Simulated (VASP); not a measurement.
Efg calculation, with input and output: CaGaSiH (part 2 of 2)

Continued. System: CaGaSiH (4 atoms in the cell). Method: Kohn-Sham DFT of a periodic cell, PBE, VASP PAW PBE potentials, recommended, no spin polarisation (VASP 6.6.1); cutoff 520 eV, 7×7×5 k-mesh, fermi-dirac of 0.03 eV. The structure derives from an entry of the Crystallography Open Database. It belongs to a series of runs on one base structure; here: PAW files in place of LAPW.

Geometry of the input (Å; fractional positions):
```
4.0911  0.0000  0.0000
-2.0456  3.5430  0.0000
0.0000  0.0000  4.7628
Ca 0.3333  0.6667  0.0000
Ga 0.0000  0.0000  0.5568
Si 0.6667  0.3333  0.4337
H  0.0000  0.0000  0.9250
```

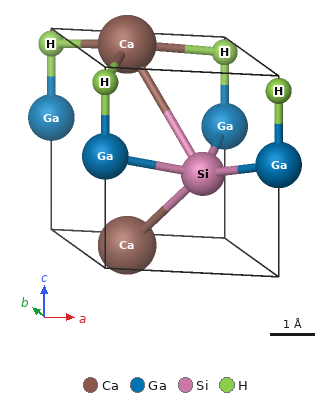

**Figure 1.** The input geometry (ball-and-stick view of the cell of the calculation, seen slightly off an axis).

Parts of OUTCAR, continued:
```
   k-points           NKPTS =     32   k-points in BZ     NKDIM =     32   number of bands    NBANDS=     22
   number of dos      NEDOS =    301   number of ions     NIONS =      4
   total plane-waves  NPLWV =  32400
   dimension x,y,z NGX =    30 NGY =   30 NGZ =   36
   dimension x,y,z NGXF=    60 NGYF=   60 NGZF=   72
   ions per type =               1   1   1   1
   NGX,Y,Z   is equivalent  to a cutoff of  12.19, 12.19, 12.57 a.u.
   NGXF,Y,Z  is equivalent  to a cutoff of  24.38, 24.38, 25.13 a.u.
 SYSTEM =  unknown system
   PREC   = accura    normal or accurate (medium, high low for compatibility)
   ISTART =      0    job   : 0-new  1-cont  2-samecut
   ICHARG =      2    charge: 1-file 2-atom 10-const
   ISPIN  =      1    spin polarized calculation?
   LNONCOLLINEAR =      F non collinear calculations
   LSORBIT =      F    spin-orbit coupling
   LASPH  =      T    aspherical Exc in radial PAW
   ENCUT  =  520.0 eV  38.22 Ry    6.18 a.u.   7.61  7.61  8.86*2*pi/ulx,y,z
   NELM   =     60;   NELMIN=  2; NELMDL= -5     # of ELM steps
   EDIFF  = 0.1E-07   stopping-criterion for ELM
   LREAL  =      F    real-space projection
   EDIFFG = 0.1E-06   stopping-criterion for IOM
   NSW    =      0    number of steps for IOM
   IBRION =     -1    ionic relax: 0-MD 1-quasi-New 2-CG
   NFREE  =      0    steps in history (QN), initial steepest desc. (CG)
   ISIF   =      2    stress and relaxation
   ISYM   =      2    0-nonsym 1-usesym 2-fastsym
   POTIM  = 0.5000    time-step for ionic-motion
   TEBEG  =    0.0;   TEEND  =   0.0 temperature during run
   PSTRESS=    0.0 pullay stress
   NELECT =      28.0000    total number of electrons
   NUPDOWN=      -1.0000    fix difference up-down
   EMIN   =  10.00;   EMAX   =-10.00  energy-range for DOS
   EFERMI =   0.00;   METHOD = LEGACY
   ISMEAR =    -1;   SIGMA  =   0.03  broadening in eV -4-tet -1-fermi 0-gaus
   EFERMI_NEDOS =   21; number of points for ismear=-14 and -15
   IALGO  =     68    algorithm
   IMIX   =      4    mixing-type and parameters
     AMIX     =   0.40;   BMIX     =  1.00
     AMIX_MAG =   1.60;   BMIX_MAG =  1.00
  volume/ion in A,a.u.               =      17.26       116.47
  Fermi-wavevector in a.u.,A,eV,Ry     =   1.211815  2.289998 19.980098  1.468496
  Thomas-Fermi vector in A             =   2.347319
   LORBIT       =      0    0 simple, 1 ext, 2 COOP (PROOUT), +10 PAW based schemes
   GGA     = PE    functional components
   LHFCALC =     F    Hartree Fock is set to
   AEXX    =    0.0000 exact exchange contribution
   IVDW    =     0    specifies the selected vdW correction
   LEPSILON=     F    determine dielectric tensor
   LRPA    =     F    only Hartree local field effects (RPA)
 non-spin polarized calculation
 RMM-DIIS sequential band-by-band and
  energy-cutoff  :      520.00
  volume of cell :       69.04
 maximum number of plane-waves:      1878
   NGX = 15   NGY = 15   NGZ = 17

 number of electron      28.0000001 magnetization

 Free energy of the ion-electron system (eV)
  ---------------------------------------------------
  ext. energy  EPLUGINS =         0.00000000
  ---------------------------------------------------
  free energy    TOTEN  =       -15.13342078 eV

  energy without entropy =      -15.13341925  energy(sigma->0) =      -15.13342002

 E-fermi :   4.9466     XC(G=0):  -9.7899     alpha+bet :-11.3848

 val. band max:        4.6796188849   @ k =   0.0000   0.0000   0.4000
 cond. band min:       5.2553702896   @ k =   0.4286   0.0000   0.0000
 fundamental gap:      0.5757514046
 Fermi energy:         4.9466415081

 k-point     1 :       0.0000    0.0000    0.0000
  band No.  band energies     occupation
      1     -36.4391      2.00000
      2     -17.5218      2.00000
      3     -17.4042      2.00000
      4     -17.4042      2.00000
      5     -10.2298      2.00000
      6     -10.1689      2.00000
      7     -10.1689      2.00000
      8     -10.1176      2.00000
      9     -10.1176      2.00000
     10      -5.7546      2.00000
     11       0.1658      2.00000
     12       2.6489      2.00000
     13       4.1003      2.00000
     14       4.1003      2.00000
     15       5.9795      0.00000
     16       7.8055      0.00000
     17       7.8055      0.00000
     18       8.3614      0.00000
     19       8.3628      0.00000
     20       8.5921      0.00000
     21       8.6110      0.00000
     22       8.6116      0.00000

 k-point     2 :       0.1429    0.0000    0.0000
  band No.  band energies     occupation
      1     -36.4380      2.00000
      2     -17.5193      2.00000
      3     -17.4216      2.00000
      4     -17.4078      2.00000
      5     -10.2258      2.00000
      6     -10.1715      2.00000
      7     -10.1651      2.00000
      8     -10.1191      2.00000
      9     -10.1163      2.00000
     10      -5.5237      2.00000
     11       0.0555      2.00000
     12       2.6983      2.00000
     13       2.9784      2.00000
     14       3.8055      2.00000
     15       6.4416      0.00000
     16       7.5340      0.00000
     17       7.7612      0.00000
     18       8.0852      0.00000
     19       8.3213      0.00000
     20       8.3271      0.00000
     21       9.4448      0.00000
     22       9.5481      0.00000

 k-point     3 :       0.2857    0.0000    0.0000
  band No.  band energies     occupation
      1     -36.4355      2.00000
      2     -17.5139      2.00000
      3     -17.4604      2.00000
      4     -17.4159      2.00000
      5     -10.2180      2.00000
      6     -10.1766      2.00000
      7     -10.1580      2.00000
      8     -10.1226      2.00000
      9     -10.1120      2.00000
     10      -4.8545      2.00000
     11      -0.6657      2.00000
     12       1.7427      2.00000
     13       3.2348      2.00000
     14       3.2854      2.00000
     15       5.6561      0.00000
     16       7.1516      0.00000
     17       7.5397      0.00000
     18       7.6667      0.00000
     19       8.5529      0.00000
     20       9.2788      0.00000
     21      10.4984      0.00000
     22      10.7463      0.00000

 k-point     4 :       0.4286    0.0000    0.0000
  band No.  band energies     occupation
      1     -36.4335      2.00000
      2     -17.5096      2.00000
      3     -17.4910      2.00000
      4     -17.4224      2.00000
      5     -10.2135      2.00000
      6     -10.1795      2.00000
      7     -10.1537      2.00000
      8     -10.1252      2.00000
      9     -10.1069      2.00000
     10      -3.8817      2.00000
     11      -1.9748      2.00000
     12       1.4563      2.00000
     13       2.9517      2.00000
     14       3.7312      2.00000
     15       5.2554      0.00007
     16       6.4061      0.00000
     17       7.2946      0.00000
     18       7.5103      0.00000
     19       9.0297      0.00000
     20       9.4137      0.00000
     21      10.6954      0.00000
     22      11.8781      0.00000

 k-point     5 :       0.1429    0.1429    0.0000
  band No.  band energies     occupation
      1     -36.4362      2.00000
      2     -17.5154      2.00000
      3     -17.4472      2.00000
      4     -17.4162      2.00000
      5     -10.2195      2.00000
      6     -10.1754      2.00000
      7     -10.1600      2.00000
      8     -10.1213      2.00000
      9     -10.1139      2.00000
     10      -5.0729      2.00000
     11      -0.3434      2.00000
     12       2.0888      2.00000
     13       2.8662      2.00000
     14       3.1569      2.00000
     15       6.8463      0.00000
     16       6.9065      0.00000
     17       7.4002      0.00000
     18       8.1864      0.00000
     19       8.3469      0.00000
     20       8.9381      0.00000
     21       9.6056      0.00000
     22      10.6375      0.00000

 [... the levels of 18 k-points are left out ...]

 k-point    24 :       0.2857    0.0000    0.4000
  band No.  band energies     occupation
      1     -36.4352      2.00000
      2     -17.5268      2.00000
      3     -17.4580      2.00000
      4     -17.4151      2.00000
      5     -10.2098      2.00000
      6     -10.1761      2.00000
      7     -10.1581      2.00000
      8     -10.1241      2.00000
      9     -10.1118      2.00000
     10      -4.4461      2.00000
     11      -1.3070      2.00000
     12       0.8660      2.00000
     13       3.2294      2.00000
     14       3.5826      2.00000
     15       6.0355      0.00000
     16       7.4676      0.00000
     17       7.5109      0.00000
     18       8.4380      0.00000
     19       8.9148      0.00000
     20       9.7137      0.00000
     21      10.5770      0.00000
     22      11.3016      0.00000

 [... further k-points ...]

------------------------ aborting loop because EDIFF is reached ----------------------------------------

  FORCE on cell =-STRESS in cart. coord.  units (eV):
  Direction    XX          YY          ZZ          XY          YZ          ZX
  --------------------------------------------------------------------------------------
  -------------------------------------------------------------------------------------
  Total        0.0850223      0.0850223      0.0475962      0.0000000      0.0000000      0.0000000
  in kB        1.9731951      1.9731951      1.1046112      0.0000000      0.0000000      0.0000000
  external PRESSURE =       1.6836671 kB  Pullay stress =       0.0000000 kB

 VOLUME and BASIS-vectors are now :
 -----------------------------------------------------------------------------
  energy-cutoff  :      520.00
  volume of cell :       69.04
      direct lattice vectors                 reciprocal lattice vectors
     4.091101503  0.000000000  0.000000000     0.244432948  0.141123428  0.000000000
    -2.045550751  3.542997831  0.000000000     0.000000000  0.282246856  0.000000000
     0.000000000  0.000000000  4.762800000     0.000000000  0.000000000  0.209960527

 POSITION                                       TOTAL-FORCE (eV/Angst)
 -----------------------------------------------------------------------------------
     -0.00000      2.36200      0.00000         0.000000      0.000000     -0.005053
      0.00000      0.00000      2.65193        -0.000000     -0.000000     -0.032293
      2.04555      1.18100      2.06563         0.000000     -0.000000      0.005270
      0.00000      0.00000      4.40559         0.000000      0.000000      0.032077
 -----------------------------------------------------------------------------------
    total drift:                               -0.000001      0.000000      0.000030

  FREE ENERGIE OF THE ION-ELECTRON SYSTEM (eV)
  ---------------------------------------------------
  free  energy   TOTEN  =       -15.1334207783 eV

  energy  without entropy=      -15.1334192528  energy(sigma->0) =      -15.13342002

 Electric field gradients (V/A^2)
---------------------------------------------------------------------
 ion       V_xx      V_yy      V_zz      V_xy      V_xz      V_yz
---------------------------------------------------------------------
   1      -7.341    -7.342    14.682    -0.001     0.000    -0.000
   2     -30.657   -30.656    61.313     0.001     0.000    -0.000
   3       9.131     9.131   -18.262     0.000     0.000    -0.000
   4      -1.586    -1.583     3.169     0.002    -0.000     0.000
---------------------------------------------------------------------

 Electric field gradients after diagonalization (V/A^2)
 (convention: |V_zz| > |V_xx| > |V_yy|)
----------------------------------------------------------------------
 ion       V_xx      V_yy      V_zz     asymmetry (V_yy - V_xx)/ V_zz
----------------------------------------------------------------------
   1      -7.342    -7.340    14.682       0.000
   2     -30.658   -30.655    61.313       0.000
   3       9.131     9.131   -18.262       0.000
   4      -1.587    -1.582     3.169       0.001
----------------------------------------------------------------------

           NMR quadrupolar parameters

 Cq : quadrupolar parameter    Cq=e*Q*V_zz/h
 eta: asymmetry parameters     (V_yy - V_xx)/ V_zz
 Q  : nuclear electric quadrupole moment in mb (millibarn)
----------------------------------------------------------------------
 ion       Cq(MHz)       eta       Q (mb)
----------------------------------------------------------------------
   1       0.036       0.000       1.000
   2       0.148       0.000       1.000
   3      -0.044       0.000       1.000
   4       0.008       0.001       1.000
----------------------------------------------------------------------
```

CONTCAR:
```
CaGaSiH
   1.00000000000000
     4.0911015028000000    0.0000000000000000    0.0000000000000000
    -2.0455507514000000    3.5429978309000001    0.0000000000000000
     0.0000000000000000    0.0000000000000000    4.7628000000000004
  Ca              Ga              Si              H
     1     1     1     1
Direct
     0.3333333332999970    0.6666666667000030    0.0000000000000000
     0.0000000000000000    0.0000000000000000    0.5568000000000026
     0.6666666667000030    0.3333333332999970    0.4337000000000018
     0.0000000000000000    0.0000000000000000    0.9249999999999972

  0.00000000E+00  0.00000000E+00  0.00000000E+00
  0.00000000E+00  0.00000000E+00  0.00000000E+00
  0.00000000E+00  0.00000000E+00  0.00000000E+00
  0.00000000E+00  0.00000000E+00  0.00000000E+00
```

Key numbers:

```tsv
quantity	value
outcome	converged
space group (tolerance 0.01 Å)	P3m1 (156)
electrons treated	28
free energy	−15.1334 eV
Fermi energy of the self-consistent step	4.947 eV
gap on the k-point mesh	0.58 eV
pressure	0.17 GPa
largest force (length of the vector)	0.032 eV/Å
wall time	71 s
peak memory	0.21 GiB
```

Hardware: one MPI rank of Intel Xeon 6975P-C (Granite Rapids). The host was shared with other jobs.
